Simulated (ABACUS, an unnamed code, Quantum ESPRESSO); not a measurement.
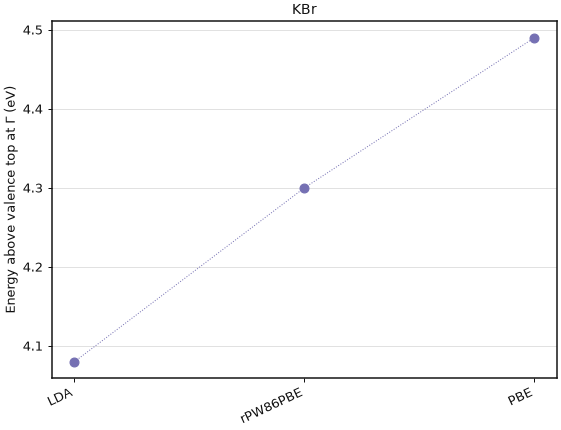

Lowest conduction level at Γ, counted from the valence-band top at Γ, by several methods on one cell of rocksalt KBr, space group Fm-3m, 2 atoms in the primitive cell; cubic a = 6.556 Å. All runs are without spin-orbit coupling and carry no moments.

```
  method           program  Γ (eV)
     LDA  Quantum ESPRESSO    4.08
rPW86PBE            ABACUS    4.30
     PBE           unnamed    4.49
```

Estimate the r2SCAN values. It was run as: r2SCAN, SG15 PBE 1.2, 5×5×5 k mesh, 952 eV cutoff, Fermi-Dirac smearing of 0.05 eV (Quantum ESPRESSO 7.5).

Answer. A meta-GGA of this kind opens the gap over the LDA and GGA values shown, the highest of which is 4.49 eV (PBE) at Γ. r2SCAN gives 5.02 eV at Γ, which is +0.53 eV from PBE at Γ.

How do the methods rank at Γ?

Answer. From low to high: LDA 4.08, rPW86PBE 4.30, PBE 4.49, r2SCAN 5.02 eV.

Settings. LDA: PseudoDojo 0.4.1 SR LDA standard, 7×7×7 k mesh, 980 eV cutoff, Fermi-Dirac smearing of 0.05 eV (Quantum ESPRESSO 7.5). rPW86PBE: SPMS ONCV 1.0 PBE, 6×6×6 k mesh, 1007 eV cutoff, Fermi-Dirac smearing of 0.05 eV (ABACUS). PBE: unnamed-code PAW, 7×7×7 k mesh, 420 eV cutoff, Fermi-Dirac smearing of 0.05 eV (unnamed code).

These are four of the 9 methods that were run on this cell. Runs that lie over 0.07 eV from the median of the programs for their method weren't drawn. The runs come from different programs and meshes, which adds differences of its own. Spin-orbit coupling is left out, which matters for Br. LDA, GGA and most meta-GGA functionals understate gaps. rPW86PBE and r2SCAN: the potentials were made for another functional.

Wall times with 2 atoms in the input: PBE single point in the unnamed code, 0.96 s on one thread. The hosts were shared, and the unnamed code was a development build.
